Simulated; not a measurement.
A series of calculations on ZrPt

## 1. Relaxation

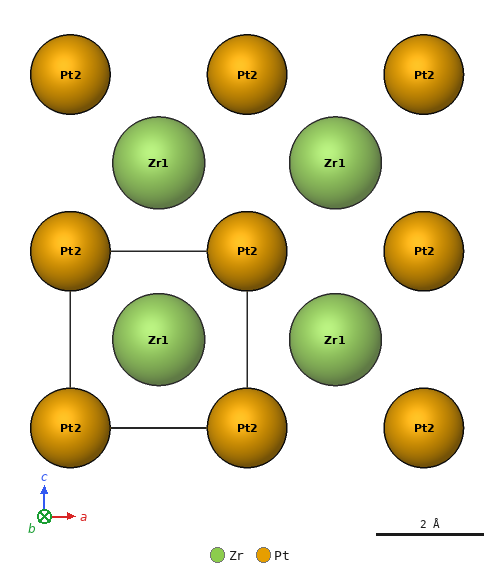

A crystal of ZrPt (set up in Pm-3m), before the relaxation. The picture is a spheres-only view of the cell of the calculation, repeated 2 × 1 × 2 with one cell outlined, seen along the b axis.

Level of theory: DFT PBE, scalar-relativistic, plane waves, PAW.

Input
```yaml
crystal:
  lattice:
    - [3.31, 0.0, 0.0]
    - [0.0, 3.31, 0.0]
    - [0.0, 0.0, 3.31]
  atoms:
    - { symbol: Zr, position: [0.5, 0.5, 0.5] }
    - { symbol: Pt, position: [0.0, 0.0, 0.0] }
basis:
  ecutwfc: 420
kpoints:
  mp_grid: { grid: [12, 12, 12] }
hamiltonian:
  xc: pbe
scf:
  occupations: { method: gaussian, width: 0.1 }
output:
  forces: true
  stress: true
  eigenvalues: true
relax:
  adjacent_minimum: "off"
  f_tol: 0.005
  max_steps: 80
  cell: { stress_tol: 0.05 }
```

Where does the relaxation end?

Answer. Over 2 accepted moves (4 points after the start) the energy falls by 16.3 meV per atom. All forces vanish by symmetry, so only the cell relaxes. Pressure: 7.29 GPa at the start and −0.03 GPa at the end. The line search rejected the trial step at point 1 of the run, counted from 0. At 1 point the geometry stayed and the basis and grid were re-selected for the new cell (energy shift of 0.2 meV per atom at most each time). No atom moves by more than 0.005 Å relative to the cell. The volume changes by +4.1 %, with a = b = c 3.310 → 3.355 Å (+1.4 %). Among the contacts that change: Zr1–Zr1 3.310 → 3.355 Å, Zr1–Pt2 2.867 → 2.905 Å. The space group stays Pm-3m (No. 221).

History of the run:

| step | E − E(0), meV/atom | pressure, GPa | volume, Å³/atom | note |
| --- | --- | --- | --- | --- |
| 0 | 0.00 | 7.29 | 18.132 |  |
| 1 | 79.61 | -13.61 | 20.916 | rejected |
| 2 | -15.50 | -1.20 | 19.015 |  |
| 3 | -16.07 | -0.02 | 18.878 |  |
| 4 | -16.31 | -0.03 | 18.878 | same geometry, new basis |

After the run, drawn alike:

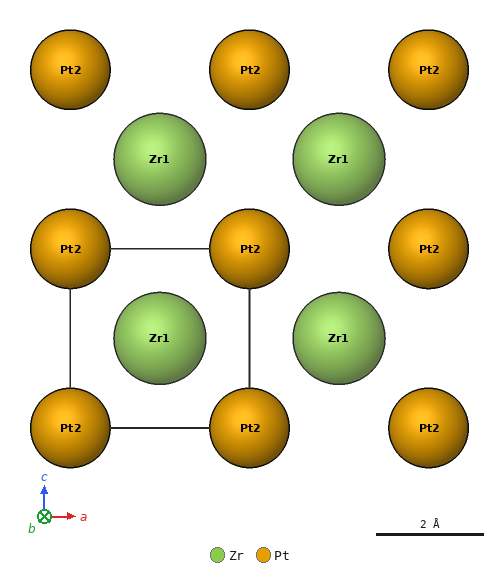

## 2. Relaxation

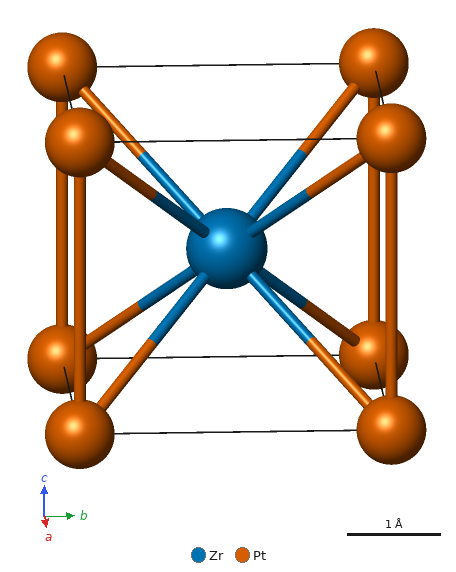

Starting structure of crystalline ZrPt (set up in P4/mmm). The picture is a ball-and-stick view of the cell of the calculation, seen from a free direction.

Case: uniaxial strain along c of -3.0 %; a, b and atoms relaxed.

Computed with DFT PBE, scalar-relativistic, plane waves, PAW.

Input file:
```yaml
crystal:
  lattice:
    - [3.3799362583, 0.0, 0.0]
    - [0.0, 3.3799362583, 0.0]
    - [0.0, 0.0, 3.2541321792]
  atoms:
    - { symbol: Zr, position: [0.5, 0.5, 0.5] }
    - { symbol: Pt, position: [0.0, 0.0, 0.0] }
basis:
  ecutwfc: 420
kpoints:
  mp_grid: { grid: [12, 12, 12] }
hamiltonian:
  xc: pbe
scf:
  occupations: { method: gaussian, width: 0.1 }
output:
  forces: true
  stress: true
  eigenvalues: true
relax:
  adjacent_minimum: "off"
  f_tol: 0.008
  max_steps: 40
  cell: { stress_tol: 0.05, fix: [c, angles] }
```

> What does the optimiser find from here?

The atoms keep their places relative to the cell (all moves are under 0.005 Å). The volume changes by +1.4 %, with a = b 3.380 → 3.404 Å (+0.7 %), c unchanged at 3.254 Å. Some distances before and after: Zr1–Zr1 3.380 → 3.404 Å, Zr1–Pt2 2.891 → 2.905 Å. The space group stays P4/mmm (No. 123). After 2 accepted moves (4 points after the start) the energy has fallen by 2.1 meV per atom. All forces vanish by symmetry, so only the cell relaxes. Pressure: 2.59 GPa at the start and 0.12 GPa at the end. The line search rejected the trial step at point 1 of the run, counted from 0. At 1 point the geometry stayed and the basis and grid were re-selected for the new cell (energy shift of 0.1 meV per atom at most each time).

History of the run:

```csv
step,"E − E(0), meV/atom","pressure, GPa","volume, Å³/atom",note
0,0.00,2.59,18.588,
1,6.98,-4.53,19.417,rejected
2,-1.98,0.00,18.866,
3,-1.99,0.12,18.852,
4,-2.07,0.12,18.852,"same geometry, new basis"
```

## 3. Series

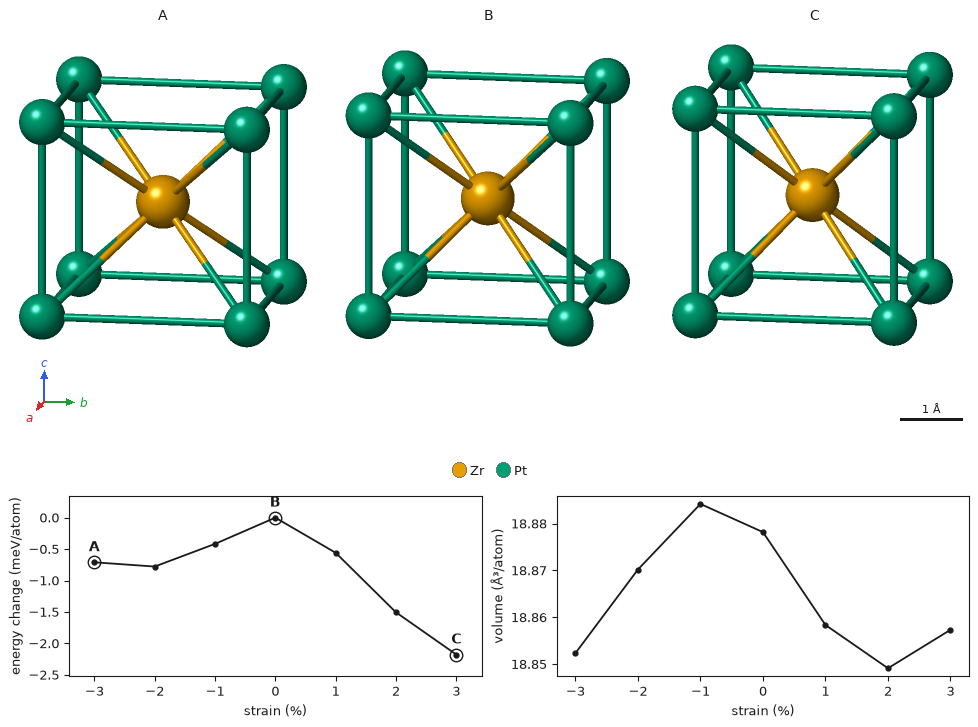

Members of a series of calculations on solid ZrPt (set up in Pm-3m), marked on the first curve. Style: ball-and-stick. Shown: the cell of the calculation, slightly off an axis.

Method: DFT PBE, scalar-relativistic, plane waves, PAW. (plane-wave cutoff 420 eV; k-point mesh 12 × 12 × 12; occupations gaussian; smearing width 0.1 eV; no spin polarisation)

### Describe the series.

Uniaxial strain along c; a, b and atoms relaxed. A (strain −3.0 %): energy change −0.7 meV/atom, volume 18.85 Å³ per atom. B (strain 0.0 %): energy change 0.0 meV/atom, volume 18.88 Å³ per atom. C (strain 3.0 %): energy change −2.2 meV/atom, volume 18.86 Å³ per atom. The rest compares A with C. The drawn cell changes at constant volume: a = b 3.404 → 3.304 Å (−2.9 %), c 3.254 → 3.455 Å (+6.2 %). Some distances before and after: Zr–Zr 3.254 → 3.455 Å, Pt–Pt 3.254 → 3.455 Å, Zr–Zr 3.404 → 3.304 Å.

Wall-clock times with 2 atoms in the input, where recorded: PBE single point, 2.5 s on one thread; PBE cell relaxation (7 runs), 8.2 to 35 s each on 1 to 2 threads. They ran on Arm Neoverse V2 (where recorded). Each time covers all that its run computed. Some hosts were shared, so the times are rough. The program was a development build.
